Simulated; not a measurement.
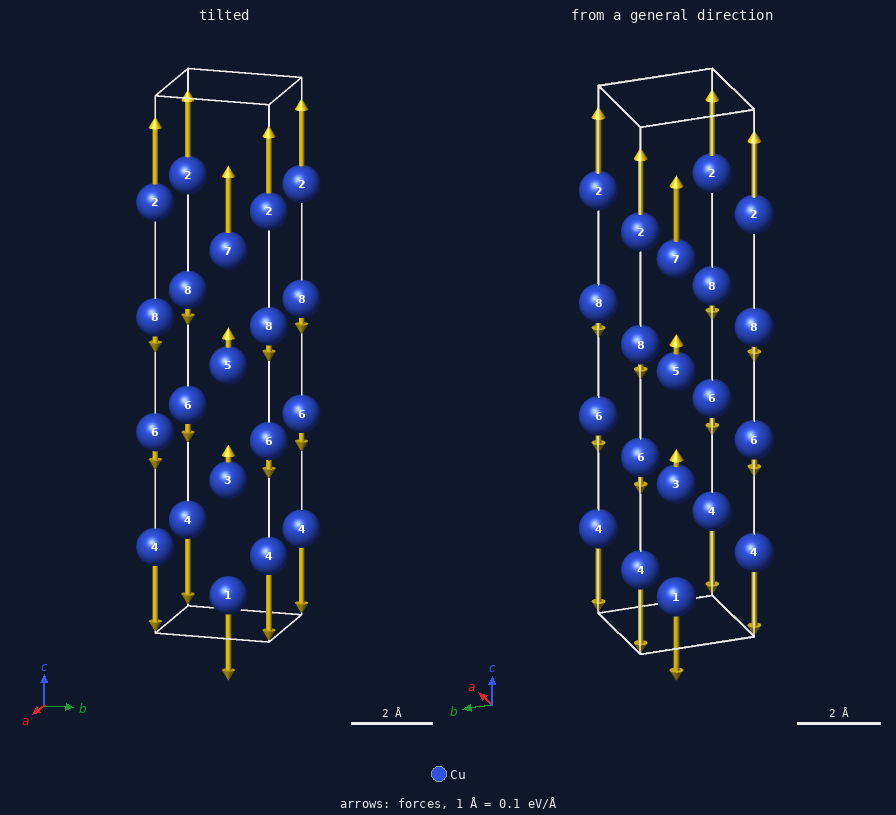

Drawn in the spheres-only manner and seen slightly off an axis and from a general direction. The edges of the simulation cell are marked. The arrows are the computed forces on the atoms.

System: Cu. The numbers come from DFT PBE, scalar-relativistic, plane waves, PAW, using plane-wave cutoff 420 eV, 21×20×5 k-points, Gaussian smearing of 0.15 eV, no spin polarisation.

Question: Is this an equilibrium geometry?

Answer: No. The atoms still feel forces of up to about 0.18 eV/Å, above a usual threshold of 0.01 to 0.03 eV/Å.

Question: Which atom carries the strongest force?

Answer: Cu1, Cu2, Cu4 and Cu7, about 0.18 eV/Å.

The initial geometry was a structure listed in the Materials Project. The crystal was then opened or pressed together across a cut. It was the input of a calculation with the program.

Time and hardware: the PBE single point behind this (8 atoms in its input) took 31 s of wall time on 2 threads of AMD EPYC 9R45 (Zen 5), with a peak memory of 2.3 GiB. The host was shared, so the time is rough. The program was a development build.
